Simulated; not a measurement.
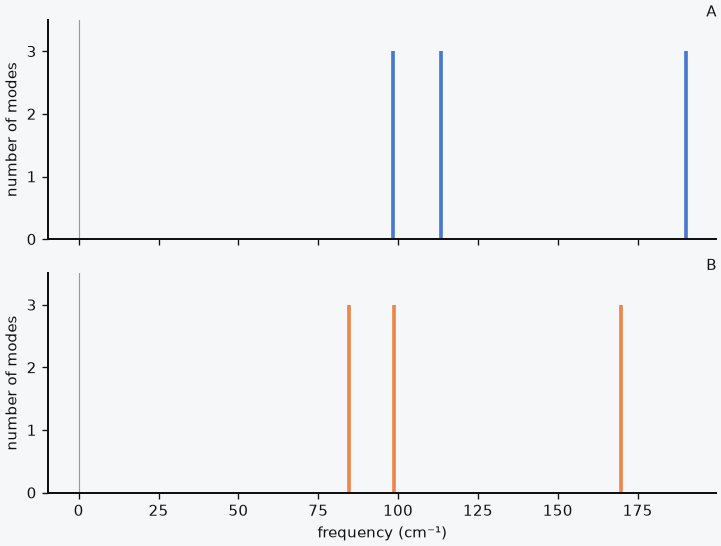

The figure compares two calculations of the zone-centre optical phonon frequencies (the three acoustic modes are left out). The first is for SnPt₃, space group Pm-3m (No. 221).

Starting cell:
```cif
data_structure
_symmetry_space_group_name_H-M 'P 1'
_symmetry_Int_Tables_number 1
_cell_length_a 4.0067
_cell_length_b 4.0067
_cell_length_c 4.0067
_cell_angle_alpha 90.000
_cell_angle_beta 90.000
_cell_angle_gamma 90.000
_cell_volume 64.32
loop_
_atom_site_label
_atom_site_type_symbol
_atom_site_fract_x
_atom_site_fract_y
_atom_site_fract_z
_atom_site_occupancy
Sn1 Sn 0.00000 0.00000 0.00000 1
Pt1 Pt 0.00000 0.50000 0.50000 1
Pt2 Pt 0.50000 0.00000 0.50000 1
Pt3 Pt 0.50000 0.50000 0.00000 1
```

Computed with an electronic-structure code: harmonic phonon frequencies at the zone centre with atoms at rest in the given cell, without the long-range term of polar modes, the three translations left out, imaginary frequencies are negative; plane waves with PAW datasets, Γ-centred k mesh. Level: LDA, no spin polarisation.

- wave cutoff: 420 eV
- k mesh: 10×10×10
- occupations: Fermi–Dirac
- smearing width: 0.15 eV
- volume relative to the relaxed cell: 1.02
- phonon method: linear response

In the second, the cell is compressed by 3.9 % in volume, to 15.45 Å³/atom.

**Which of A and B is the second calculation, and what did the change do?**

A. The highest mode rises from 169.8 to 190.1 cm⁻¹ (+12 %) and the lowest optical mode rises from 84.7 to 98.4 cm⁻¹ (+16 %). The shift of the highest mode amounts to a Grüneisen parameter of 2.82.

For both, limits of the calculation: metal sensitive to the k mesh.

Timing: two timed runs behind this (LDA phonon) took 4.6 min of wall time each, on one thread of Arm Neoverse V1. Launch command: `dft run input.yaml --threads 1 --pin off --max-ram 3072MiB --backend cpu --events-out ev --progress --plain --runs-dir out`. The hosts were shared, so the times are rough. The program was a development build.
